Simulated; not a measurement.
Crystal: NaPrO₂, coordinates from a relaxation at fixed volume with DFT PBEsol, scalar-relativistic, plane waves, PAW; the starting structure was generated, so it need not be a known form of this composition.

```cif
data_structure
_symmetry_space_group_name_H-M 'R-3m:H'
_symmetry_Int_Tables_number 166
_cell_length_a 3.4860
_cell_length_b 3.4860
_cell_length_c 16.2508
_cell_angle_alpha 90.000
_cell_angle_beta 90.000
_cell_angle_gamma 120.000
_cell_volume 171.02
loop_
_atom_site_label
_atom_site_type_symbol
_atom_site_symmetry_multiplicity
_atom_site_Wyckoff_symbol
_atom_site_fract_x
_atom_site_fract_y
_atom_site_fract_z
_atom_site_occupancy
Na1 Na 3 b 0.33333 0.66667 0.16667 1
Pr1 Pr 3 a 0.00000 0.00000 0.00000 1
O1 O 6 c 0.00000 0.00000 0.25944 1
```

Question: What does its first Brillouin zone look like, and which path through it is standard?

Answer: It has a rhombohedral lattice (hR; extended symbol hR1). The zone is a truncated octahedron in its combinatorial type: 14 faces (6 with 4 edges, 8 with 6 edges), 36 edges, 24 vertices. Path: Γ–T–H₂ | H₀–L–Γ–S₀ | S₂–F–Γ.

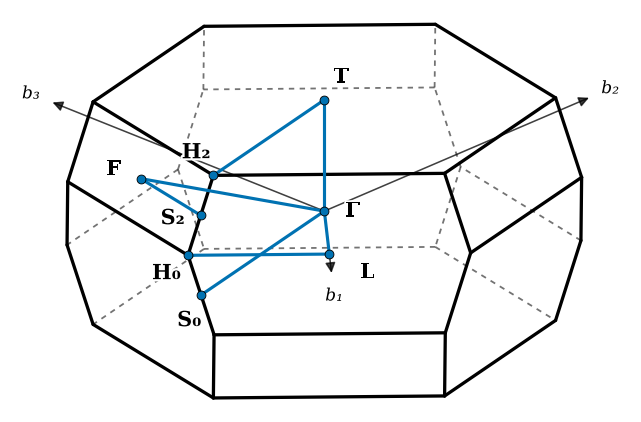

Labels and path follow the convention of Hinuma et al. (2017), as computed by seekpath; the arrows show the directions of the reciprocal primitive vectors b₁, b₂, b₃, in which coordinates are given; lengths include the factor 2π.

```tsv
point	k₁	k₂	k₃	length of k (1/Å)
Γ	0	0	0	0.000
T	1/2	1/2	1/2	0.580
L	1/2	0	0	1.058
F	1/2	0	1/2	1.110
S₀	0.345	−0.345	0	1.243
S₂	0.655	0	0.345	1.243
H₀	1/2	−0.190	0.190	1.260
H₂	0.810	0.190	1/2	1.260
```

The PBEsol fixed-volume relaxation behind this (4 atoms in its input) took 41 s of wall time on 4 threads (processor not recorded). Command: `dft run input.yaml --threads 4 --pin off --max-ram 4096MiB --backend cpu --events-out ev --progress --plain --runs-dir out`. The program was a development build.
